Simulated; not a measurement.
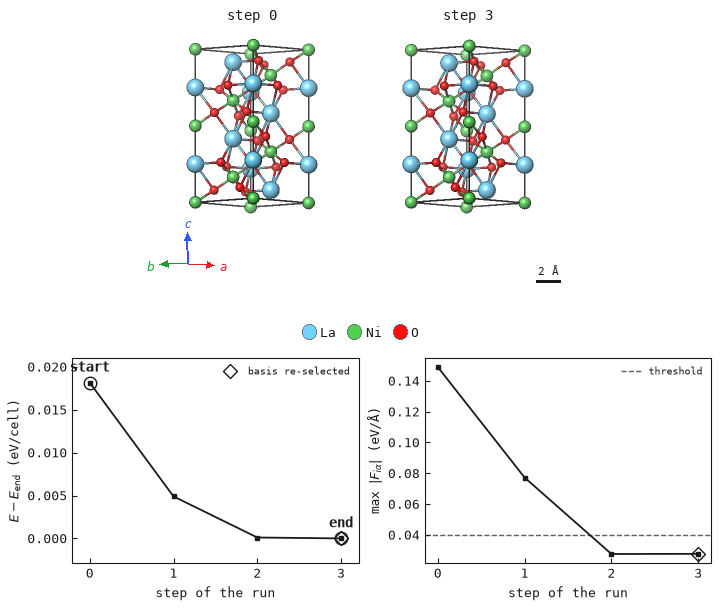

First and last geometry of a relaxation of crystalline LaNiO$_{3}$ (built on the LaNiO3-type type) (coarse preliminary run), with the history of the run. A ball-and-stick model of the conventional cell (3 times the calculation's cell), seen from a free direction. Lengths and directions refer to the drawn axes.

Case: volume 11.952 Å^3/atom.

The calculation used DFT PBE+U, scalar-relativistic, plane waves, PAW. Settings: plane-wave cutoff 420 eV; k-point mesh 4 × 4 × 4; occupations gaussian; smearing width 0.05 eV; U Ni 6.2 eV; collinear spin; cell relaxed at fixed volume; force threshold 0.04 eV/Å; at most 40 steps.

**Did the run converge, and what did it change?**

It converged. The largest moves relative to the cell, 0.051 Å, are those of O atoms. Ni and La stay in place. The drawn cell changes at constant volume: a = b 5.596 → 5.612 Å (+0.3 %), c 13.223 → 13.144 Å (−0.6 %). Some distances before and after: La–O 2.455 → 2.411 Å, La–Ni 3.306 → 3.286 Å, Ni–O 1.985 → 1.995 Å. Bond angles that change, for instance: Ni–O–Ni 160.1° → 157.1°, La–O–La 165.7° → 163.5°. The space group stays R-3c (No. 167). The energy falls by 18.2 meV per cell of the calculation in 2 accepted moves (3 points after the start). The largest force component goes from 0.15 to 0.028 eV/Å. The pressure goes from −0.80 to 0.23 GPa. The SCF was repeated once at an unchanged geometry on a basis and grid sized afresh for the cell, which shifted the energy by 0.1 meV per cell of the calculation at most. Cost: 68 s on 4 threads of AMD EPYC 7R43 64-Core Processor (Zen 3) (shared host), peak memory 0.73 GiB.

| step | E − E(0), meV/atom | largest force component, eV/Å | pressure, GPa | note |
| --- | --- | --- | --- | --- |
| 0 | 0.00 | 0.1489 | -0.80 |  |
| 1 | -1.33 | 0.0772 | -0.38 |  |
| 2 | -1.80 | 0.0276 | 0.23 |  |
| 3 | -1.82 | 0.0277 | 0.23 | same geometry, new basis |
